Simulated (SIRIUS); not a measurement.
**Energy of V along an even scaling of the cell**

System: V (Im-3m, 1 atom in the cell).
Method: Kohn-Sham DFT of a periodic cell, PBE, dojo-sr-pbe-0.4.1-standard, spin-polarised (SIRIUS 7.10.0).

The 7 runs differ only in the geometry, by an even scaling of the cell at fixed fractional positions. The structure derives from an entry of the Crystallography Open Database.

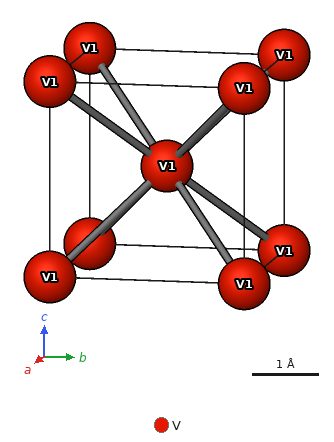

Figure 1. The structure of run 4 (ball-and-stick view of the cell 2 times as large as that of the calculation, set on its symmetry axes, seen slightly off an axis; atoms are numbered from 1 in the order of the input).

## Input of run 4
```
{
  "control": {
    "processing_unit": "cpu",
    "verbosity": 2,
    "num_bands_to_print": 13,
    "print_forces": true,
    "print_stress": true
  },
  "parameters": {
    "electronic_structure_method": "pseudopotential",
    "xc_functionals": ["XC_GGA_X_PBE", "XC_GGA_C_PBE"],
    "gk_cutoff": 9.2,
    "pw_cutoff": 18.4,
    "ngridk": [12, 12, 12],
    "shiftk": [0, 0, 0],
    "smearing": "fermi_dirac",
    "smearing_width": 0.0018374661,
    "num_bands": 13,
    "num_mag_dims": 1,
    "num_dft_iter": 100,
    "energy_tol": 1e-08,
    "density_tol": 1e-06
  },
  "iterative_solver": {
    "type": "davidson",
    "min_tolerance": 1e-10
  },
  "mixer": {
    "type": "anderson",
    "beta": 0.5,
    "max_history": 8
  },
  "settings": {
    "tol_ne": 1e-10,
    "smooth_initial_mag": true
  },
  "unit_cell": {
    "lattice_vectors": [
      [-2.861706756827, 2.861706756827, 2.861706756827],
      [2.861706756827, -2.861706756827, 2.861706756827],
      [2.861706756827, 2.861706756827, -2.861706756827]
    ],
    "atom_coordinate_units": "lattice",
    "atom_types": ["V"],
    "atom_files": {
      "V": "V.json"
    },
    "atoms": {
      "V": [
        [0.0, 0.0, 0.0, 0.0, 0.0, 2.0]
      ]
    }
  }
}
```

Command:
```bash
upf_to_json V.upf
OMP_NUM_THREADS=1 sirius.scf --input=sirius.json --output=out.json --task=0
```

Lattice vectors (Å) and fractional positions of run 4:
```
  -1.514350    1.514350    1.514350
   1.514350   -1.514350    1.514350
   1.514350    1.514350   -1.514350
V   0.000000  0.000000  0.000000
```

Run 6 differs from it as follows:
```diff
-      [-2.861706756827, 2.861706756827, 2.861706756827],
-      [2.861706756827, -2.861706756827, 2.861706756827],
-      [2.861706756827, 2.861706756827, -2.861706756827]
+      [-2.899365111702, 2.899365111702, 2.899365111702],
+      [2.899365111702, -2.899365111702, 2.899365111702],
+      [2.899365111702, 2.899365111702, -2.899365111702]
```

## Results, with one run withheld

| run | volume per atom (Å³) | free energy per atom, from the lowest run given (meV) | pressure (GPa) |
| --- | --- | --- | --- |
| 1 | 13.058 | 6.74 | 5.93 |
| 2 | 13.336 | 0.00 | 1.87 |
| 3 | 13.613 | 0.00 | −1.85 |
| 4 | 13.891 | 6.16 | −5.22 |
| 5 | 14.169 | 17.89 | −8.29 |
| 6 | 14.447 | ? | ? |
| 7 | 14.725 | 56.04 | −13.56 |

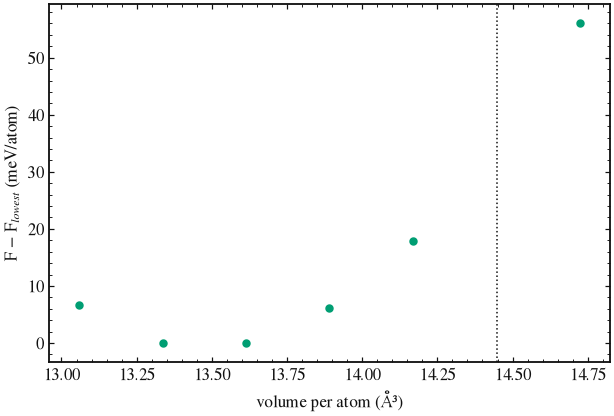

Figure 2. Free energy per atom of the runs given; the dotted line marks run 6.

What should run 6 give?

A cubic polynomial in V^(−2/3) (the Birch–Murnaghan form), fitted to the 6 runs given, misses them by at most 0.01 meV per atom. With x = V^(−2/3) − 0.17397 Å⁻², it reads F = 3.0349 − 2901.4 x + 5.4964e+05 x² − 3.7486e+05 x³ (meV per atom). At run 6 it gives 34.67 meV per atom, and the run itself gives 34.68. The slope of the fit gives a pressure −dF/dV of −11.04 GPa there, and the run prints −11.06 GPa. The fit has its minimum at 13.473 Å³ per atom, where V d²F/dV² gives 180 GPa: the bulk modulus at this level, since symmetry fixes the shape and the positions.

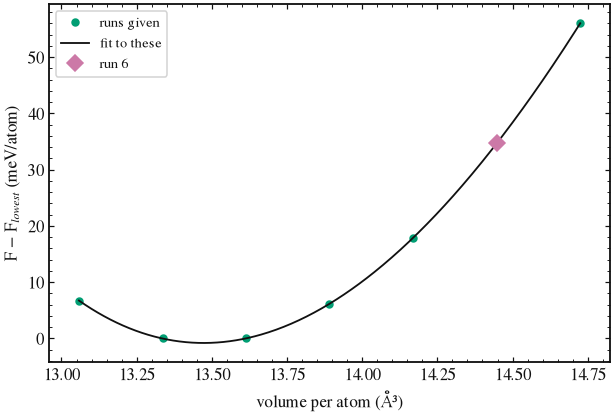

Figure 3. The fit and the withheld run.

## Some lines of the output (run 6)
```
[...]
[find] Free energy (E-TS)             :     -73.80722166 (Ha),    -147.61444333 (Ry)
[find] Efermi                         :       0.56406366
[find] Total energy                   :     -73.80654805 (Ha),    -147.61309610 (Ry)
[find] Free energy (E-TS)             :     -73.80722172 (Ha),    -147.61444344 (Ry)
[find] Efermi                         :       0.56407580
[find] Total energy                   :     -73.80654804 (Ha),    -147.61309609 (Ry)
[find] Free energy (E-TS)             :     -73.80722172 (Ha),    -147.61444345 (Ry)
[find] Efermi                         :       0.56407237
[find] Total energy                   :     -73.80654805 (Ha),    -147.61309609 (Ry)
[find] Efermi                         :       0.56407304
[find] Efermi                         :       0.56407289
[find] Efermi                         :       0.56407293
[find] Efermi                         :       0.56407292
[find] Efermi                         :       0.56407294
```

Notes: Points of doubt noted for this run: start moment lost.

Cost: 7 timed runs behind this (PBE single point) took 34 to 45 s of wall time each (median 36 s), on one thread of Arm Neoverse V2. The hosts were shared with other jobs, which can slow a run.
